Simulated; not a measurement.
**BeSe: a changed input and its effect**

System: BeSe (F-43m, 2 atoms in the cell).
Method of run A: DFT PBE, scalar-relativistic, plane waves, PAW, no spin polarisation.

The structure comes from a database or a generator, so it may or may not be a known phase. Text and figures count atoms from 1; the logs count them from 0 in places.

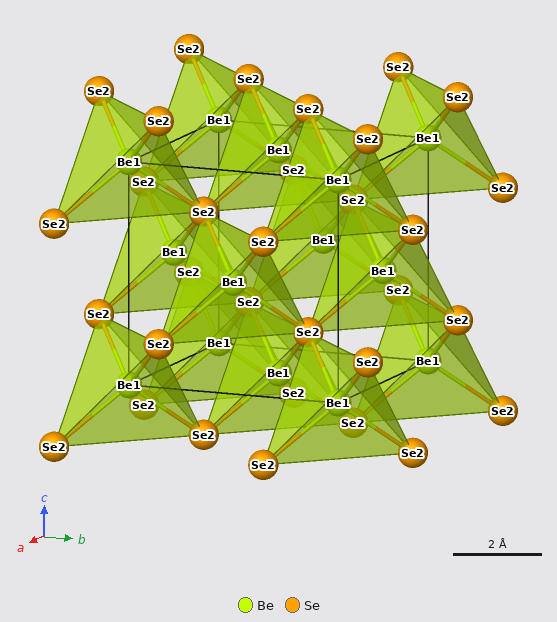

Figure 1. The structure as given in the input (polyhedral view of the cell 4 times as large as that of the calculation, set on its symmetry axes, seen slightly off an axis; polyhedra are completed across the faces of the cell; atoms are numbered from 1 in the order of the input).

## Input file, run A
```yaml
crystal:
  lattice:
    - [0.0, 2.5887748633, 2.5887748633]
    - [2.5887748633, 0.0, 2.5887748633]
    - [2.5887748633, 2.5887748633, 0.0]
  atoms:
    - { symbol: Be, position: [0.0, 0.0, 0.0] }
    - { symbol: Se, position: [0.75, 0.75, 0.75] }
basis:
  ecutwfc: 420
kpoints:
  mp_grid: { grid: [8, 8, 8] }
  band_path:
    path:
      - [[0.0, 0.0, 0.0], [-0.5, -0.5, 0.0], [-0.375, -0.375, 0.25]]
      - [[-0.375, 0.0, 0.375], [0.0, 0.0, 0.0], [0.0, 0.0, 0.5], [-0.5, -0.25, 0.25], [-0.5, -0.5, 0.0]]
    npoints: 14
hamiltonian:
  xc: pbe
scf:
  occupations: { method: gaussian, width: 0.02 }
  n_extra_bands: 6
output:
  forces: true
  stress: true
  eigenvalues: true
  populations: true
  dos: { projected: true, de: 0.02, nscf_kmesh: { grid: [12, 12, 12] } }
  bader: true
  write_density: true
  write_potential: true
  elf: true
  volumetric_format: npy
```

Command:
```bash
dft run input.yaml --threads 1 --pin off --max-ram 2560MiB --backend cpu --events-out ev --progress --plain --runs-dir out
```

Hardware: 1 thread of Intel Xeon @ 2.50GHz (Skylake/Cascade Lake), 128 GiB of memory available, shared host.

## Output, shortened to warnings, some set-up lines, iterations and results (run A)
```
Basis set: ecut = 420 eV, 645 PW (Γ), exchange–correlation on 50×50×50 points (8 copies of the dense FFT grid, shifted against one another)
Symmetry: 24 space group operations
k-points: 29 of 512 (time reversal used)
Initial density: superposition of atomic densities (neutral atoms: chi_scale 0, normalization atom), corrected by the library's trained network
[...]
SCF iter   1: F=—  HF=-5563.437285 eV  |F-HF|=—  |Δ(HF+E_count)|=         —  Δρ=3.97e-4  dr2=1.17e-5  ethr=1.77e-3  ⟨swp⟩=6.1  Hψ=2563  notcnv=0
SCF iter   2: F=—  HF=-5563.437271 eV  |F-HF|=—  |Δ(HF+E_count)|=   1.45e-5  Δρ=3.85e-4  dr2=6.21e-5  ethr=6.52e-8  ⟨swp⟩=2.2  Hψ=953  notcnv=0  defer=19
SCF iter   3: F=—  HF=-5563.437264 eV  |F-HF|=—  |Δ(HF+E_count)|=   6.37e-6  Δρ=1.37e-4  dr2=2.82e-6  ethr=6.52e-8  ⟨swp⟩=2.0  Hψ=645  notcnv=0  defer=19
SCF iter   4: F=—  HF=-5563.437278 eV  |F-HF|=—  |Δ(HF+E_count)|=   1.38e-5  Δρ=8.06e-5  dr2=3.15e-6  ethr=1.56e-8  ⟨swp⟩=2.0  Hψ=645  notcnv=0  defer=19
SCF iter   5: F=—  HF=-5563.437277 eV  |F-HF|=—  |Δ(HF+E_count)|=   8.21e-7  Δρ=3.59e-5  dr2=6.51e-7  ethr=1.56e-8  ⟨swp⟩=2.2  Hψ=495  notcnv=0  defer=19
SCF iter   6: F=-5563.437277 eV  HF=-5563.437277 eV  |F-HF|=1.03e-7  |Δ(HF+E_count)|=   2.66e-7  Δρ=1.30e-5  dr2=9.08e-8  ethr=5.56e-10  ⟨swp⟩=7.6  Hψ=2678  notcnv=0
SCF 1 converged in 6 iterations: F = -5563.437277 eV  dr2 = 9.08e-8
NSCF: frozen V_eff on 86 k-points
NSCF: frozen V_eff on 72 k-points
SCF converged after 6 iterations
Free energy (F): -5563.437277 eV
Harris-Foulkes:  -5563.437277 eV  (|F-HF|=1.03e-7)
Internal energy: -5563.437277 eV  (E = F + TS)
E sigma→0 (E₀):  -5563.437277 eV
Fermi energy:    8.059852 eV
--- Per-component energies (eV) ---
  E_band       = -387.095679
  E_kinetic    = 138.764507
  E_local      = -2540.479727  (includes V_loc(G=0)·N_el)
  E_nonlocal   = -591.882925
  E_hartree    = 1253.554072
  E_xc         = -123.938266
  E_vxc        = -118.997350  (∫ρ·V_xc dr)
  E_paw        = -1970.417699  (= ΣΔE_a)
  E_vpaw       = 218.406866  (= ΣTr[D̂ρ^β])
  E_aug_tail   = -0.000539  (compensation charges beyond the density's cutoff)
  E_ewald      = -1729.036700
  E_smearing   = -0.000000  (= −TS)
  E_closure    = 0.000000  (closes the sum)
  Σ components = -5563.437277   (vs F -5563.437277, Δ=0.00e0)
--- Forces (eV/Å), atoms counted from 1 ---
  atom   1  Be    -0.00000000     0.00000000     0.00000000
  atom   2  Se     0.00000000    -0.00000000     0.00000000
  max |Σ_I F_I| component: 3.55e-16 eV/Å
--- Stress (GPa, compression-positive) ---
        0.012848       0.000000      -0.000000
        0.000000       0.012848       0.000000
       -0.000000       0.000000       0.012848
  P = ⅓ Tr σ = 0.0128 GPa (0.128 kbar)
--- Löwdin populations: 2 sites ---
  site symbol       q [e]
     0     Be      0.6136
     1     Se     17.0582
  spilling = 0.018237 (of n_electrons = 18.000000)
--- Bader charges: 2 sites ---
  site symbol  charge [e]  shift [e]
     0     Be      1.5724     0.0000
     1     Se     -1.5724     0.0000
  estimated error of the sums over rays = 3.4e-4 e
```

For run B the input was changed thus:
```diff
-  mp_grid: { grid: [8, 8, 8] }
+  mp_grid: { grid: [6, 6, 6] }
-    npoints: 14
+    npoints: 4
-  xc: pbe
+  xc: hse06
-  n_extra_bands: 6
-  dos: { projected: true, de: 0.02, nscf_kmesh: { grid: [12, 12, 12] } }
-  bader: true
+  dos: { projected: true, de: 0.02 }
+  bader: false
```

Predict how the results change.

The total energies belong to different methods, so their difference says nothing on which is more stable or more accurate. The gap on the mesh goes from 2.67 to 3.51 eV. The pressure goes from 0.01 to −1.36 GPa. The functional changes from PBE to HSE06. The SCF takes 11 iterations against 6. The irreducible k-points go from 29 to 16. On the same kind of shared host run B took about 6.8 times as long.

## Output, shortened to warnings, some set-up lines, iterations and results (run B)
```
Warning: output.stress: scf.convergence.dr2_threshold = 1e-7 eV (the SCF's general default) is looser than the 2e-10 eV advised for a printed stress (1e-10 eV for each atom of the cell: 2). What an SCF threshold leaves in a stress goes as its square root, and in the free energy as the threshold itself, and one threshold admits the most on a small cell: of the crystals measured, under no hybrid …
Warning: output.stress: scf.exx.energy_threshold = 1e-6 eV is looser than the 2e-8 eV advised for a stress under a hybrid functional (1e-8 eV for each atom of the cell: 2). Every SCF of the exchange loop can meet its threshold on dr2 while the loop round them stops early: no threshold on dr2 bounds what that leaves in the stress. Set scf.exx.energy_threshold to 2e-8 eV or tighter. The threshold …
Basis set: ecut = 420 eV, 645 PW (Γ), exchange–correlation on 50×50×50 points (8 copies of the dense FFT grid, shifted against one another)
Symmetry: 24 space group operations
k-points: 16 of 216 (time reversal used)
Initial density: superposition of atomic densities (neutral atoms: chi_scale 0, normalization atom), corrected by the library's trained network
[...]
SCF iter   1: F=—  HF=-5563.432324 eV  |F-HF|=—  |Δ(HF+E_count)|=         —  Δρ=6.11e-4  dr2=1.13e-4  ethr=1.77e-3  ⟨swp⟩=2.0  Hψ=1312  notcnv=0
SCF iter   2: F=-5563.432311 eV  HF=-5563.432284 eV  |F-HF|=2.64e-5  |Δ(HF+E_count)|=   3.99e-5  Δρ=2.23e-4  dr2=8.27e-6  ethr=4.57e-8  ⟨swp⟩=2.0  Hψ=936  notcnv=0
SCF 1 stopped early in 2 iterations: F = -5563.432311 eV  dr2 = 8.27e-6
SCF iter   1: F=—  HF=-5565.227041 eV  |F-HF|=—  |Δ(HF+E_count)|=         —  Δρ=3.49e-3  dr2=4.56e-3  ethr=4.60e-7  ⟨swp⟩=6.4  Hψ=1001  notcnv=0
SCF iter   2: F=—  HF=-5565.221393 eV  |F-HF|=—  |Δ(HF+E_count)|=   5.65e-3  Δρ=1.97e-3  dr2=9.86e-4  ethr=4.60e-7  ⟨swp⟩=4.0  Hψ=731  notcnv=0
SCF iter   3: F=—  HF=-5565.221239 eV  |F-HF|=—  |Δ(HF+E_count)|=   1.54e-4  Δρ=7.60e-4  dr2=2.33e-4  ethr=4.60e-7  ⟨swp⟩=3.0  Hψ=416  notcnv=0
SCF iter   4: F=—  HF=-5565.224040 eV  |F-HF|=—  |Δ(HF+E_count)|=   2.80e-3  Δρ=3.75e-4  dr2=2.72e-5  ethr=4.21e-7  ⟨swp⟩=4.0  Hψ=665  notcnv=0
SCF iter   5: F=-5565.224025 eV  HF=-5565.224024 eV  |F-HF|=6.13e-7  |Δ(HF+E_count)|=   1.61e-5  Δρ=4.66e-5  dr2=1.47e-6  ethr=1.46e-7  ⟨swp⟩=3.0  Hψ=494  notcnv=0
SCF 2 stopped early in 5 iterations: F = -5565.224025 eV  dr2 = 1.47e-6
SCF iter   1: F=—  HF=-5565.224174 eV  |F-HF|=—  |Δ(HF+E_count)|=         —  Δρ=5.08e-5  dr2=3.55e-7  ethr=1.23e-6  ⟨swp⟩=3.6  Hψ=476  notcnv=0
SCF iter   2: F=—  HF=-5565.224175 eV  |F-HF|=—  |Δ(HF+E_count)|=   5.89e-7  Δρ=1.86e-5  dr2=6.86e-8  ethr=1.77e-9  ⟨swp⟩=4.0  Hψ=597  notcnv=0
SCF iter   3: F=—  HF=-5565.224175 eV  |F-HF|=—  |Δ(HF+E_count)|=   9.84e-9  Δρ=8.38e-6  dr2=9.98e-9  ethr=3.31e-10  ⟨swp⟩=2.1  Hψ=372  notcnv=0
SCF iter   4: F=-5565.224175 eV  HF=-5565.224175 eV  |F-HF|=5.82e-11  |Δ(HF+E_count)|=   1.03e-9  Δρ=1.31e-6  dr2=1.42e-9  ethr=4.89e-11  ⟨swp⟩=2.8  Hψ=423  notcnv=0  defer=2
SCF 3 converged in 4 iterations: F = -5565.224175 eV  dr2 = 1.42e-9
  Residual-converged pass: ⟨swp⟩=3.0  Hψ=444  notcnv=0  max |occ|·‖R‖ = 2.4e-6 eV (tolerance 2.4e-6 eV)  dr2=1.41e-9  dr2_onsite=1.15e-10  max |Δocc| = 0.0e0
hybrid outer 2: dexx = +5.381e-7 eV, tail = 1.47e-8 eV, Δε = 1.89e-3 eV (about 6.90e-5 eV left of the loop's levels)
NSCF: frozen V_eff on 26 k-points
hybrid SCF converged: 2 outer / 9 inner (+2 warm-up), last move |dexx| = 5.38e-7 eV, tail = 1.47e-8 eV
Stability not checked: this state was not tested for a lower state beside it, because the functional holds exact exchange (a hybrid, or Hartree-Fock), whose exchange loop this test does not read (fock_operator; see scf.lower_state_search)
Free energy (F): -5565.224175 eV
Frozen-core exchange: fock
Harris-Foulkes:  -5565.224175 eV  (|F-HF|=5.82e-11)
Internal energy: -5565.224175 eV  (E = F + TS)
E sigma→0 (E₀):  -5565.224175 eV
Fermi energy:    7.905617 eV
--- Per-component energies (eV) ---
  E_band       = -437.636110
  E_kinetic    = 137.977397
  E_local      = -2540.281370  (includes V_loc(G=0)·N_el)
  E_nonlocal   = -592.672016
  E_hartree    = 1254.046336
  E_xc         = -100.034417
  E_vxc        = -95.794216  (∫ρ·V_xc dr)
  E_exx        = -71.125371  (= α·E_x^exact, valence–valence)
  E_paw        = -1923.017947  (= ΣΔE_a)
  E_vpaw       = 287.292985  (= ΣTr[D̂ρ^β])
  E_aug_tail   = -0.000541  (compensation charges beyond the density's cutoff)
  E_ewald      = -1729.036700
  E_core_change = -1.079547  (= ΣΔE_core)
  E_smearing   = -0.000000  (= −TS)
  E_closure    = 0.000002  (closes the sum)
  Σ components = -5565.224175   (vs F -5565.224175, Δ=-9.09e-13)
--- Forces (eV/Å), atoms counted from 1 ---
  atom   1  Be    -0.00000000    -0.00000000     0.00000000
  atom   2  Se     0.00000000     0.00000000     0.00000000
  max |Σ_I F_I| component: 2.94e-16 eV/Å
--- Stress (GPa, compression-positive) ---
       -1.362894      -0.000000      -0.000000
        0.000000      -1.362894       0.000000
       -0.000000       0.000000      -1.362894
  P = ⅓ Tr σ = -1.3629 GPa (-13.629 kbar)
--- Löwdin populations: 2 sites ---
  site symbol       q [e]
     0     Be      0.6088
     1     Se     17.0756
  spilling = 0.017533 (of n_electrons = 18.000000)
```

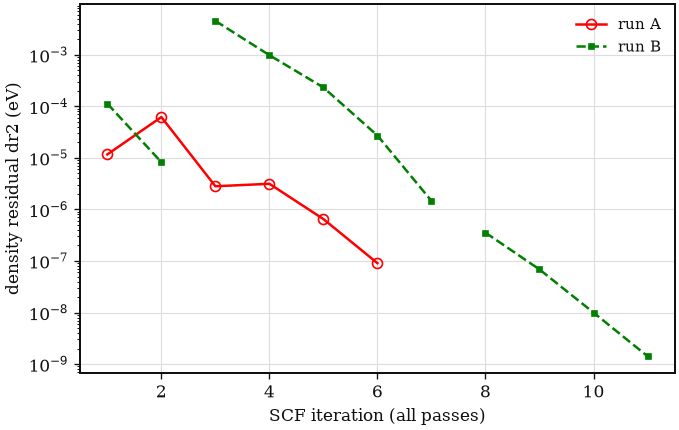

Figure 2. Convergence of the two runs: density residual dr2 against the SCF iteration. A break in a curve parts two SCF passes. Run A takes 6 iterations in all, and run B takes 11.

## The two runs side by side

```csv
quantity,run A,run B
outcome,converged,converged
free energy per atom (eV),−2781.7186,−2782.6121
gap on the mesh (eV),2.67,3.51
pressure (GPa),0.01,−1.36
largest force (eV/Å),0.000,0.000
SCF iterations,6,11
irreducible k-points,29,16
plane waves at Γ,645,645
wall time (shared host),43 s,4.9 min
```

For run B: Warnings: the exchange loop's threshold is looser than advised for the stress; the SCF threshold is looser than advised for the printed stress.
